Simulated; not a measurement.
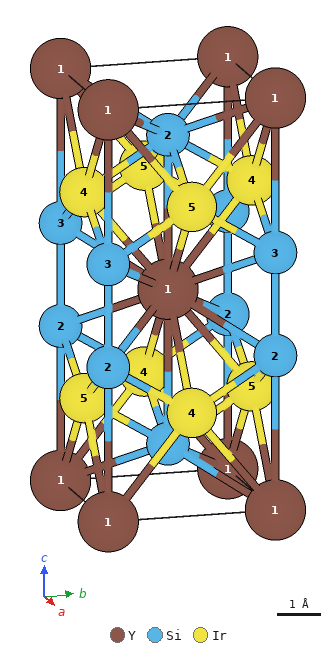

This is crystalline YSi$_{2}$Ir$_{2}$ (set up in I4/mmm) in its unrelaxed database cell. A ball-and-stick model of the conventional cell (2 times the calculation's cell), seen slightly off an axis. Lengths and directions refer to the drawn axes.

Method: DFT PBE, scalar-relativistic, plane waves, PAW. Set-up: plane-wave cutoff 420 eV; k-point mesh 12 × 12 × 12; occupations gaussian; smearing width 0.1 eV; no spin polarisation.

Change: The cell is strained by −7.9 % along c and −1.9 % across it (volume −11.5 %) and the Si atoms are displaced by 0.09 Å relative to the cell: Si2 0.09 Å along −c. No relaxation follows.

Predict the response.

The energy rises by 399 meV per atom. The pressure goes from 5.9 to 44.7 GPa. The principal stresses (compression positive) are 49.4 GPa along c and 42.3 GPa across it. The largest forces, 5.3 eV/Å, act on Si2 and Si3; on Si3 it points along −c. The forces point straight back along the displacements (cosine −1.00). It is metallic before and after. Some distances before and after: Si–Y 3.714 → 3.332 Å, Ir–Y 3.199 → 3.023 Å, Ir–Si 2.374 → 2.247 Å, Si–Y 3.120 → 3.065 Å. The space group stays I4/mmm (No. 139).

The changed structure in the same view:

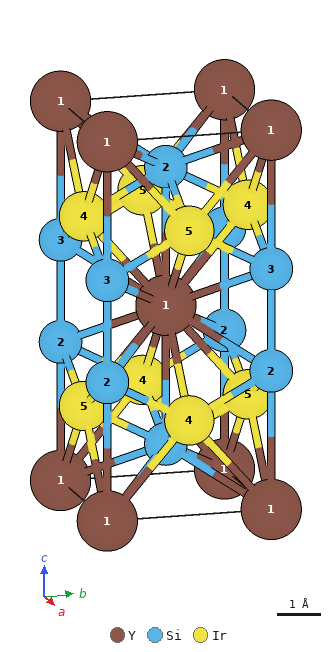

Of two timed runs behind this (PBE single point; inputs of 5 atoms), the shorter needed 13 s of wall time and the longer 14 s, on one thread (processor not recorded). The program was a development build.
